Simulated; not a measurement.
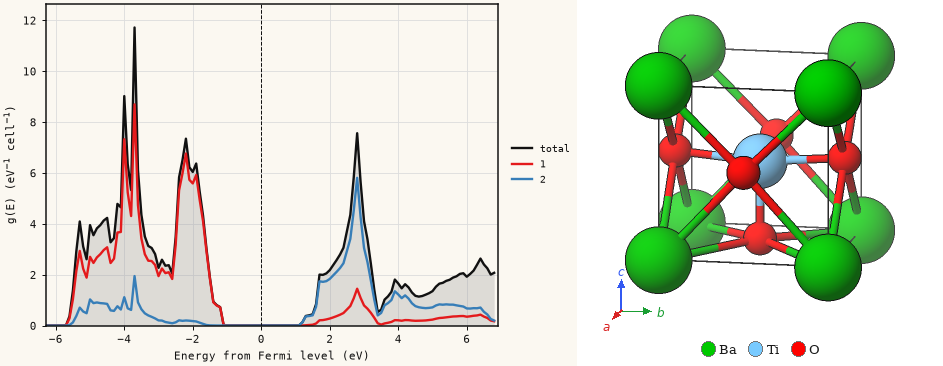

Density of states, beside the structure. Energies are counted from the Fermi level. The partial curves are projected on Löwdin-orthogonalised atomic shells.

Structure: BaTiO3, space group P4mm (No. 99), 5 atoms in the cell.

Computed with an electronic-structure code: DFT r2SCAN, scalar-relativistic, plane waves, PAW, no spin polarisation, 8×8×8 k mesh, 500 eV cutoff.

Q: Assign each number in the legend. The candidates: O 2p, Ti 3d.

A: 1 is O 2p; 2 is Ti 3d.

Q: Metal or insulator, going by the density of states?

A: There is a gap; over the k points computed it is 2.23 eV.

Timing: a run of the r2SCAN single point behind this took 38 s of wall time on 2 threads of Intel Xeon 6975P-C (Granite Rapids). Shared host; development build.
